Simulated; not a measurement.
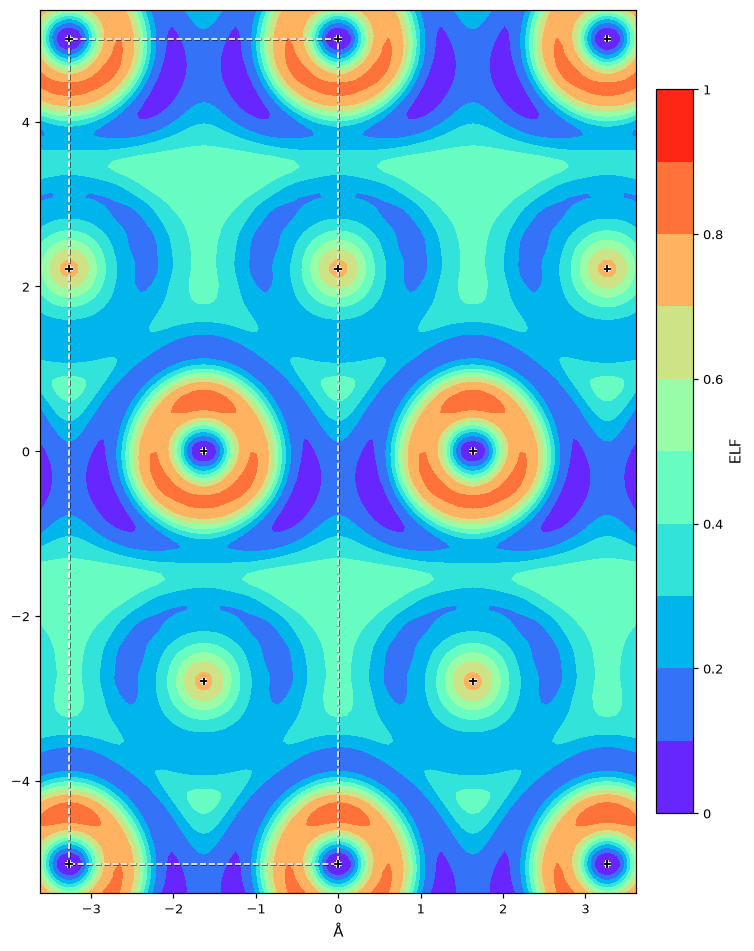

The electron localisation function on a plane through atoms (crosses mark nuclei in the plane).

Theory: DFT r2SCAN, scalar-relativistic, plane waves, PAW.

Candidates:
A. ZrNi, a = 3.27 Å, b = 10.02 Å, c = 4.04 Å, α = 90.00°, β = 90.00°, γ = 90.00°. Space group Cmcm; computed without spin polarisation.
B. SiNi₂, a = 4.94 Å, b = 3.70 Å, c = 7.01 Å, α = 90.00°, β = 90.00°, γ = 90.00°. Space group Pnma; computed without spin polarisation.
C. InP₃, a = 7.48 Å, b = 7.48 Å, c = 10.11 Å, α = 90.00°, β = 90.00°, γ = 120.00°. Space group R-3m.

Which system is this?

Answer. Candidate A: ZrNi on the (001) plane of the conventional cell, which holds Zr and Ni. Zr–Ni (2.75 Å): the ELF is about 0.20 at the midpoint: no shared electron pair shows on this line. Zr–Ni (2.79 Å): the ELF is about 0.30 at the midpoint.

Cost: 3 timed runs behind this (r2SCAN cell relaxation; inputs of 4 to 12 atoms) took 68 s to 14 min of wall time each, on 1 to 4 threads of AMD EPYC (Zen 3) or Arm Neoverse V1. The hosts were shared, so the times are rough. The program was a development build.
